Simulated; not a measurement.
**ZrBr: density, localisation and related maps**

```
Zr Br
1.0
     3.50310    0.00000    0.00000
    -1.75155    3.03378    0.00000
     0.00000    0.00000   28.07100
Zr Br
6 6
Direct
  0.00000 0.00000 0.20920
  0.66667 0.33333 0.54253
  0.33333 0.66667 0.87587
  0.66667 0.33333 0.12413
  0.33333 0.66667 0.45747
  0.00000 0.00000 0.79080
  0.33333 0.66667 0.05837
  0.00000 0.00000 0.39170
  0.66667 0.33333 0.72503
  0.33333 0.66667 0.27497
  0.00000 0.00000 0.60830
  0.66667 0.33333 0.94163
```

Space group R-3m; not relaxed (largest force 0.6 eV/Å).

Method: DFT r2SCAN, scalar-relativistic, plane waves, PAW.

The density is the valence pseudo-density of a PAW calculation; it isn't the true density close to the nuclei.

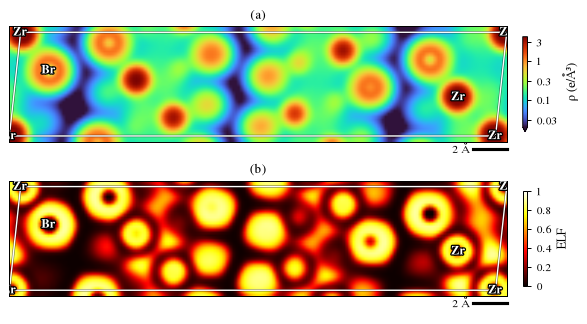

Figure 1. (a) valence electron density; (b) electron localisation function on the (111) plane of the conventional cell.

Question: What do the fields say about this system?

Answer: Atoms in the plane: Zr and Br. Atoms just off the plane (Zr, 0.4 Å away and Br, 0.3 Å away) can leave unmarked features too. Zr–Br (2.74 Å): ρ is about 0.32 e/Å³ halfway; the ELF is about 0.30 at the midpoint. Zr–Zr (3.13 Å): ρ is about 0.18 e/Å³ halfway; the ELF is about 0.20 at the midpoint (no localised pair shows between them). Between the atoms the lowest density in this plane is 0.009 e/Å³. The features right at Zr lie inside the PAW spheres, where the map follows smoothed inner orbitals and isn't to be read closely.

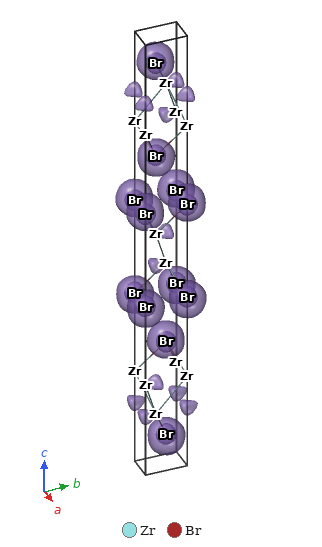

Figure 2. Isosurface of the ELF at 0.75 (purple), seen slightly off an axis. Only the valence region is drawn (cores and ρ < 0.01 e/Å³ removed). Sticks mark near contacts.

Question: Describe the localisation domains.

Answer: The ELF exceeds this value in six regions wrapped around Br (the valence shell of each) and six pockets between the atoms, centred on no nucleus (multi-centre or interstitial), counted in one cell of 12 atoms. Regions shared between cells count once.

Question: Metal or insulator at this level of theory?

Answer: It has no gap at the Fermi level at this level of theory.

Timing: a run of the r2SCAN single point behind this (4 atoms in its input) took 3.1 min (wall time) on one thread of Arm Neoverse V2, with a peak memory of 1.5 GiB. Command: `dft run input.yaml --threads 1 --pin off --max-ram 2560MiB --backend cpu --events-out ev --progress --plain --runs-dir out`. The host was shared, and the program was a development build.
